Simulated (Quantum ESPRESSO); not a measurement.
Single-point calculation, with input and output: ZrO₂ (part 2 of 2)

The same run, continued: ZrO₂ (P4₂/nmc, 6 atoms in the cell); Kohn-Sham DFT of a periodic cell, PBE, GBRV 1.5 PBE, no spin polarisation (Quantum ESPRESSO 7.5); cutoff 612.26 eV, 7×7×5 k-mesh, fermi-dirac of 0.05 eV. The structure derives from an entry of the Crystallography Open Database. The volume is scaled by 1.02.

The program's output, continued
```
   -36.4040 -36.3943 -14.8356 -14.7382 -14.4774 -14.3669 -14.3610 -14.3389
    -5.5222  -5.2787  -4.6005  -4.5201   7.1090   7.2439   7.3501   7.6862
     8.2238   8.7361   9.2835   9.5156   9.7759  10.0994  10.2070  10.6346
    15.6275  15.7378  16.0738  16.1189  17.7659  17.9799  19.3698  19.4295
    19.9198

          k = 0.0000 0.4286 0.0000 (  2344 PWs)   bands (ev):

   -36.3996 -36.3884 -14.7759 -14.7583 -14.6153 -14.4849 -14.3633 -14.3313
    -5.3231  -5.0546  -4.6662  -4.5829   6.8959   6.9251   7.7665   8.1083
     8.4731   8.7801   8.8819   9.2595   9.2745  10.0277  10.9207  11.0442
    15.5005  15.5187  16.3106  16.3932  17.5411  18.0245  18.8277  19.1419
    19.4008

          k = 0.0000 0.4286 0.1389 (  2352 PWs)   bands (ev):

   -36.3985 -36.3894 -14.8524 -14.8066 -14.5322 -14.4335 -14.3601 -14.3342
    -5.3868  -5.2018  -4.5469  -4.5024   7.0298   7.0540   7.6607   8.0518
     8.2381   8.8697   9.2147   9.3679   9.4946   9.8406  10.6621  10.7882
    15.4988  15.6270  16.1022  16.2472  17.4381  17.8238  19.1218  19.4947
    19.5512

          k = 0.0000 0.4286 0.2779 (  2351 PWs)   bands (ev):

   -36.3956 -36.3922 -14.9132 -14.8798 -14.4324 -14.3839 -14.3520 -14.3420
    -5.4499  -5.3864  -4.4227  -4.3969   7.2844   7.2940   7.5629   7.6819
     8.5676   9.0322   9.1817   9.4023   9.8184   9.8228  10.0945  10.4413
    15.5457  15.7202  15.7789  15.9982  17.4309  17.5808  19.6321  19.7016
    19.8571

          k = 0.1429 0.1429 0.0000 (  2349 PWs)   bands (ev):

   -36.4231 -36.3823 -14.8582 -14.5500 -14.4536 -14.4372 -14.3433 -14.3294
    -6.0182  -5.0021  -4.6259  -4.3655   6.2694   6.7268   6.8990   7.6238
     8.0668   8.8307   9.2531   9.6373  10.2390  10.7918  10.9801  11.0691
    15.5671  15.8321  16.0236  16.2798  17.7382  18.3322  18.6928  19.0025
    19.9789

          k = 0.1429 0.1429 0.1389 (  2358 PWs)   bands (ev):

   -36.4192 -36.3862 -14.8305 -14.5422 -14.4931 -14.4363 -14.3478 -14.3282
    -5.8964  -4.9458  -4.7780  -4.4271   6.5289   6.9253   6.9455   7.7920
     7.9742   8.3871   9.5045   9.7817  10.2273  10.3739  10.6952  10.9689
    15.5967  15.9036  16.1134  16.1406  18.0733  18.3951  18.7966  19.0268
    19.8440

          k = 0.1429 0.1429 0.2779 (  2357 PWs)   bands (ev):

   -36.4090 -36.3964 -14.7511 -14.6358 -14.4716 -14.4190 -14.3719 -14.3389
    -5.5702  -5.1467  -4.7930  -4.5938   7.0880   7.1176   7.2285   7.7471
     7.9874   8.5166   8.9735   9.4875   9.9756   9.9783  10.7394  10.9031
    15.6749  15.8232  16.1370  16.2122  18.4088  18.4515  18.9072  19.3171
    19.5465

          k = 0.1429 0.2857 0.0000 (  2352 PWs)   bands (ev):

   -36.4104 -36.3821 -14.7576 -14.6905 -14.6097 -14.4472 -14.3816 -14.3531
    -5.5943  -4.8791  -4.7021  -4.5291   6.6721   6.9536   7.2518   7.5189
     8.4483   8.5835   9.0032   9.2221  10.1627  10.6633  10.8905  11.0936
    15.7899  15.8974  16.0560  16.2702  17.7901  18.0608  18.7549  19.1455
    19.4939

          k = 0.1429 0.2857 0.1389 (  2349 PWs)   bands (ev):

   -36.4077 -36.3848 -14.7941 -14.6581 -14.6232 -14.4306 -14.3699 -14.3634
    -5.5367  -4.9605  -4.6848  -4.5421   6.8641   7.0696   7.2194   7.6161
     8.3236   8.7042   8.9143   9.4543  10.2600  10.3243  10.6220  10.8710
    15.7626  15.9399  16.0641  16.2028  17.7078  18.4467  18.5226  19.0253
    19.6329

          k = 0.1429 0.2857 0.2779 (  2345 PWs)   bands (ev):

   -36.4006 -36.3919 -14.8075 -14.7299 -14.5376 -14.4321 -14.3768 -14.3549
    -5.3766  -5.1573  -4.6426  -4.5787   7.1529   7.1835   7.3346   7.7782
     8.2422   9.0940   9.1136   9.3477   9.5849   9.9011  10.4749  10.7387
    15.6787  15.8792  16.0200  16.2955  17.7783  18.1246  18.7568  19.3503
    19.5570

          k = 0.1429 0.4286 0.0000 (  2349 PWs)   bands (ev):

   -36.3962 -36.3861 -14.7971 -14.7769 -14.6054 -14.4857 -14.4007 -14.3753
    -5.1723  -4.9361  -4.7208  -4.6379   7.0113   7.0481   7.5088   7.8399
     7.9031   8.5463   9.2044   9.6296   9.7854  10.3121  10.8604  11.0116
    15.6696  15.7078  16.2614  16.2879  17.5655  18.0240  18.7772  18.9417
    19.2229

          k = 0.1429 0.4286 0.1389 (  2351 PWs)   bands (ev):

   -36.3952 -36.3870 -14.8428 -14.8088 -14.5551 -14.4555 -14.3932 -14.3803
    -5.2373  -5.0849  -4.5979  -4.5529   7.0880   7.1605   7.6086   7.6596
     8.1437   8.3991   9.4153   9.6276   9.8812  10.1575  10.6086  10.7558
    15.6778  15.7743  16.1257  16.2095  17.4587  17.8506  18.8958  19.2128
    19.3705

          k = 0.1429 0.4286 0.2779 (  2348 PWs)   bands (ev):

   -36.3926 -36.3895 -14.8874 -14.8586 -14.4867 -14.4298 -14.3874 -14.3768
    -5.3002  -5.2481  -4.4797  -4.4546   7.2324   7.3813   7.4749   7.7207
     8.3813   8.5342   9.5703   9.6312   9.7618  10.0306  10.1118  10.4538
    15.7195  15.7854  15.9209  16.1101  17.4259  17.6397  19.0572  19.3537
    19.6715

          k = 0.2857 0.2857 0.0000 (  2360 PWs)   bands (ev):

   -36.3997 -36.3801 -14.7810 -14.7340 -14.6714 -14.4922 -14.4126 -14.3998
    -5.1934  -4.8043  -4.7032  -4.6715   6.8560   7.1454   7.3311   7.4135
     7.5354   9.0636   9.2738   9.3941  10.1660  10.8269  10.8865  11.0375
    15.8688  16.0885  16.1898  16.2224  17.5222  18.2065  18.4187  18.8358
    19.0667

          k = 0.2857 0.2857 0.1389 (  2347 PWs)   bands (ev):

   -36.3978 -36.3819 -14.7592 -14.7330 -14.7002 -14.4891 -14.4202 -14.3913
    -5.1617  -4.8506  -4.6943  -4.6718   6.8911   7.2815   7.2927   7.6068
     7.7102   8.9763   9.0705   9.5105  10.2681  10.4106  10.7810  10.8745
    15.8667  15.9508  16.2475  16.2810  17.6705  18.0461  18.5262  18.8752
    18.8784

          k = 0.2857 0.2857 0.2779 (  2339 PWs)   bands (ev):

   -36.3929 -36.3868 -14.7568 -14.7409 -14.6612 -14.5592 -14.3955 -14.3822
    -5.0746  -4.9571  -4.6820  -4.6744   7.0043   7.1424   7.6283   7.8389
     8.3357   8.7807   8.8204   9.3757   9.8327  10.3499  10.5136  10.6670
    15.7939  15.8104  16.3477  16.3628  17.8742  17.9722  18.3600  18.5573
    19.4280

          k = 0.2857 0.4286 0.0000 (  2351 PWs)   bands (ev):

   -36.3882 -36.3812 -14.8718 -14.8562 -14.5697 -14.5045 -14.4406 -14.4369
    -4.8986  -4.8505  -4.7696  -4.5921   6.5242   6.7123   7.6754   7.7098
     8.0250   8.6109   9.5751  10.0687  10.2080  10.6220  10.7477  10.8411
    15.9422  15.9988  16.1736  16.2206  17.4944  18.0240  18.3603  18.6065
    18.7027

          k = 0.2857 0.4286 0.1389 (  2353 PWs)   bands (ev):

   -36.3875 -36.3819 -14.8549 -14.8433 -14.6028 -14.5250 -14.4326 -14.4246
    -4.9295  -4.9052  -4.6946  -4.5765   6.6504   6.8362   7.8004   7.8536
     7.9366   8.4272   9.5565  10.1137  10.1894  10.3598  10.5549  10.7916
    15.9527  15.9717  16.1951  16.2717  17.4806  17.8769  18.2524  18.5433
    19.0089

          k = 0.2857 0.4286 0.2779 (  2337 PWs)   bands (ev):

   -36.3858 -36.3836 -14.8303 -14.8112 -14.6327 -14.5857 -14.4161 -14.4129
    -4.9663  -4.9537  -4.6097  -4.5680   6.9517   7.0902   7.6448   7.8842
     8.2083   8.3855   9.3614   9.6490  10.2176  10.2449  10.4717  10.5729
    15.9147  15.9804  16.2131  16.3404  17.4716  17.7117  18.2325  18.4733
    19.3748

          k = 0.4286 0.4286 0.0000 (  2344 PWs)   bands (ev):

   -36.3808 -36.3783 -14.9524 -14.9471 -14.5314 -14.5191 -14.4607 -14.4481
    -4.9621  -4.9516  -4.4917  -4.4201   6.0586   6.1287   8.2009   8.2795
     8.2864   8.5832   9.8083  10.2101  10.2479  10.5221  10.6569  10.8333
    16.0559  16.1018  16.2639  16.3030  17.2621  17.6444  18.0374  18.0536
    18.8619

          k = 0.4286 0.4286 0.1389 (  2345 PWs)   bands (ev):

   -36.3806 -36.3786 -14.9142 -14.9109 -14.5873 -14.5580 -14.4512 -14.4477
    -4.9150  -4.8962  -4.5340  -4.4669   6.2443   6.3134   8.0629   8.1681
     8.3775   8.5657   9.6684  10.0945  10.1302  10.2091  10.7773  10.9396
    16.0759  16.1146  16.3304  16.3682  17.3206  17.6364  17.8884  17.9497
    18.9922

          k = 0.4286 0.4286 0.2779 (  2348 PWs)   bands (ev):

   -36.3799 -36.3792 -14.8198 -14.8061 -14.6979 -14.6707 -14.4463 -14.4455
    -4.7932  -4.7570  -4.6476  -4.5932   6.7362   6.8031   7.5075   7.6006
     8.7650   8.9563   9.2725   9.5606  10.0128  10.0429  10.9071  10.9689
    16.1081  16.1271  16.4429  16.4588  17.4708  17.6520  17.6635  17.7579
    19.1662

     the Fermi energy is    13.8376 ev

!    total energy              =    -328.41864062 Ry
     estimated scf accuracy    <          2.6E-10 Ry
     smearing contrib. (-TS)   =      -0.00000000 Ry
     internal energy E=F+TS    =    -328.41864062 Ry

     The total energy is F=E-TS. E is the sum of the following terms:
     one-electron contribution =     -53.18361059 Ry
     hartree contribution      =      56.16027215 Ry
     xc contribution           =     -65.11874363 Ry
     ewald contribution        =    -266.27655855 Ry

     convergence has been achieved in  11 iterations

     negative rho (up, down):  1.324E-01 0.000E+00

     Forces acting on atoms (cartesian axes, Ry/au):

     atom    1 type  1   force =     0.00000000    0.00000000   -0.00000000
     atom    2 type  1   force =     0.00000000    0.00000000    0.00000000
     atom    3 type  2   force =     0.00000000    0.00000000    0.00509514
     atom    4 type  2   force =     0.00000000    0.00000000    0.00509514
     atom    5 type  2   force =     0.00000000    0.00000000   -0.00509514
     atom    6 type  2   force =     0.00000000    0.00000000   -0.00509514

     Total force =     0.010190     Total SCF correction =     0.000001

     Computing stress (Cartesian axis) and pressure

     negative rho (up, down):  1.324E-01 0.000E+00
          total   stress  (Ry/bohr**3)                   (kbar)     P=        5.24
   0.00000390   0.00000000   0.00000000            0.57        0.00        0.00
   0.00000000   0.00000390   0.00000000            0.00        0.57        0.00
   0.00000000   0.00000000   0.00009910            0.00        0.00       14.58

=------------------------------------------------------------------------------=
   JOB DONE.
=------------------------------------------------------------------------------=
```

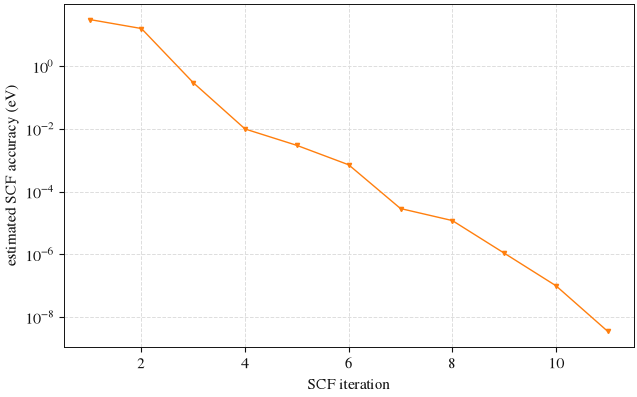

**Figure 1.** Convergence of the self-consistent field: estimated SCF accuracy against the iteration. The field takes 11 iterations in all.

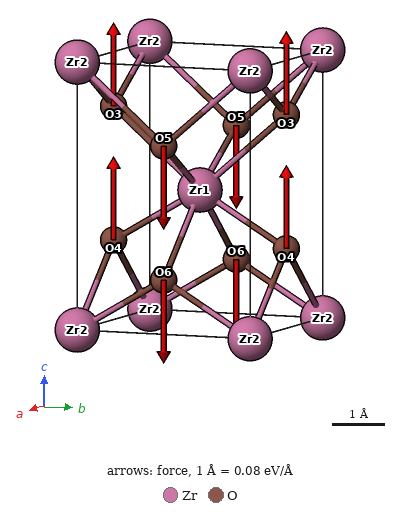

**Figure 2.** Forces on the atoms as red arrows (ball-and-stick view of the cell of the calculation, seen slightly off an axis; atoms are numbered from 1 in the order of the input). The largest act on all 4 O atoms (0.13 eV/Å). The geometry is not a stationary point of this energy.

This output came from the following input.

The input
```
&CONTROL
  calculation = 'scf'
  prefix = 'pwscf'
  outdir = './tmp'
  pseudo_dir = './pseudo'
  tprnfor = .true.
  tstress = .true.
  disk_io = 'nowf'
/
&SYSTEM
  ibrav = 0
  nat = 6
  ntyp = 2
  ecutwfc = 45
  ecutrho = 360
  nbnd = 33
  occupations = 'smearing'
  smearing = 'fd'
  degauss = 0.00367493
/
&ELECTRONS
  conv_thr = 1.2d-09
  electron_maxstep = 120
  mixing_beta = 0.5
/
ATOMIC_SPECIES
Zr    91.2240 zr_pbe_v1.uspp.F.UPF
O     15.9990 o_pbe_v1.2.uspp.F.UPF
CELL_PARAMETERS angstrom
   3.6199159258    0.0000000000    0.0000000000
   0.0000000000    3.6199159258    0.0000000000
   0.0000000000    0.0000000000    5.2112857674
ATOMIC_POSITIONS crystal
Zr     0.5000000000    0.5000000000    0.5000000000
Zr     0.0000000000    0.0000000000    0.0000000000
O      0.5000000000    0.0000000000    0.7970000000
O      0.5000000000    0.0000000000    0.2970000000
O      0.0000000000    0.5000000000    0.7030000000
O      0.0000000000    0.5000000000    0.2030000000
K_POINTS automatic
7 7 5 0 0 0
```

Launch command:
```bash
OMP_NUM_THREADS=1 mpirun -n 2 pw.x -nk 2 -in pw.in > pw.out
```

Results in brief

| quantity | value |
| --- | --- |
| outcome | converged |
| space group (tolerance 0.01 Å) | P4₂/nmc (137) |
| electrons treated | 48 |
| free energy | −4468.3632 eV |
| Fermi energy | 13.838 eV |
| gap on the k-point mesh | 3.97 eV |
| pressure | 0.52 GPa |
| largest force (length of the vector) | 0.131 eV/Å |
| hardware | 2 threads of Arm Neoverse V1, 24 GiB of memory available, shared host |
| wall time | 26 s (CPU time 52 s) |
| peak memory | 0.32 GiB |

Notes

Notes on the run: negative rho.
